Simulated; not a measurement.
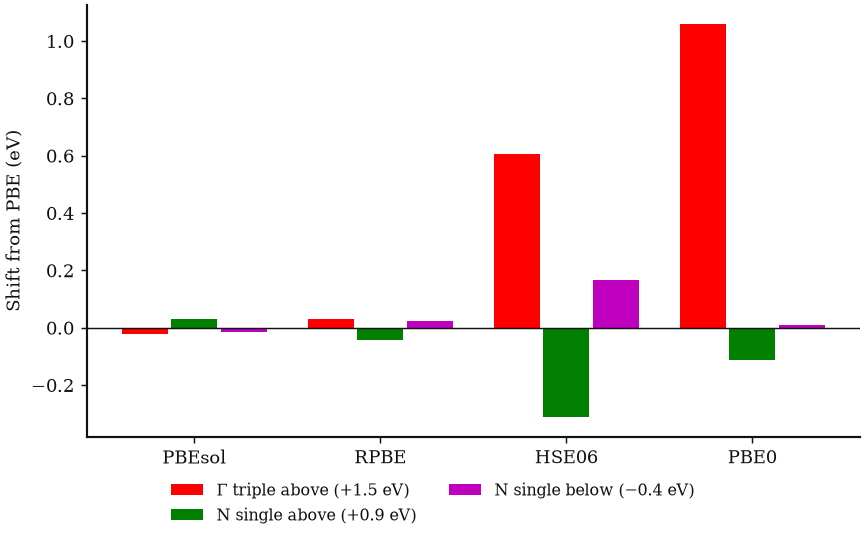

Levels near the Fermi level of bcc Hf, space group Im-3m (No. 229), 1 atom in the primitive cell (cubic a = 3.610 Å), a metal, by five methods on one cell, as shifts from PBE. Each level is counted from the Fermi level of its run and named by k point, degeneracy (spin aside) and side; the legend gives its PBE energy. The cell is at −5 GPa in PBE.

Question: Which method departs most from PBE, and how?

Answer: PBE0: it moves Γ triple above by +1.06 eV, N single above by −0.11 eV and N single below by +0.01 eV.

| method | Γ triple above (eV) | N single above (eV) | N single below (eV) |
| --- | --- | --- | --- |
| PBE | 1.48 | 0.88 | −0.42 |
| PBEsol | 1.46 | 0.91 | −0.44 |
| RPBE | 1.51 | 0.84 | −0.40 |
| HSE06 | 2.08 | 0.57 | −0.26 |
| PBE0 | 2.54 | 0.77 | −0.41 |

Settings. PBE: built-in PAW, 10×10×10 k mesh, 420 eV cutoff, Fermi-Dirac smearing of 0.05 eV. PBEsol: built-in PAW, 10×10×10 k mesh, 420 eV cutoff, Fermi-Dirac smearing of 0.05 eV. RPBE: built-in PAW, 10×10×10 k mesh, 420 eV cutoff, Gaussian smearing of 0.1 eV. HSE06: built-in PAW, 6×6×6 k mesh, 420 eV cutoff, Fermi-Dirac smearing of 0.05 eV. PBE0: built-in PAW, 6×6×6 k mesh, 420 eV cutoff, Fermi-Dirac smearing of 0.05 eV. No run carries moments or holds spin-orbit coupling.

Spin-orbit coupling is left out, which matters for Hf. This isn't the form of Hf at room conditions, which is hcp. PBEsol, RPBE, HSE06 and PBE0: the PAW data sets were made with another functional. HSE06 and PBE0: the k mesh is coarse, so the values aren't converged, least of all with exact exchange. PBE0: unscreened exact exchange wrongly thins out the states at the Fermi level of a metal. The meshes or smearings differ, which moves the Fermi levels.

Wall time of the runs: PBE single point, 1.3 s on one thread; PBEsol band structure, 1.8 s on 2 threads; RPBE single point, 2.1 s on one thread; HSE06 single point, 10 s on one NVIDIA H100 GPU, with 2 threads; PBE0 single point, 19 s on 2 threads. They ran on 1 to 2 threads of various AMD EPYC, Arm Neoverse and Intel Xeon processors, plus one NVIDIA H100 GPU for one of the runs. The times give a sense of scale, and aren't a controlled comparison. The hosts were shared, so the times are rough. The program was a development build.
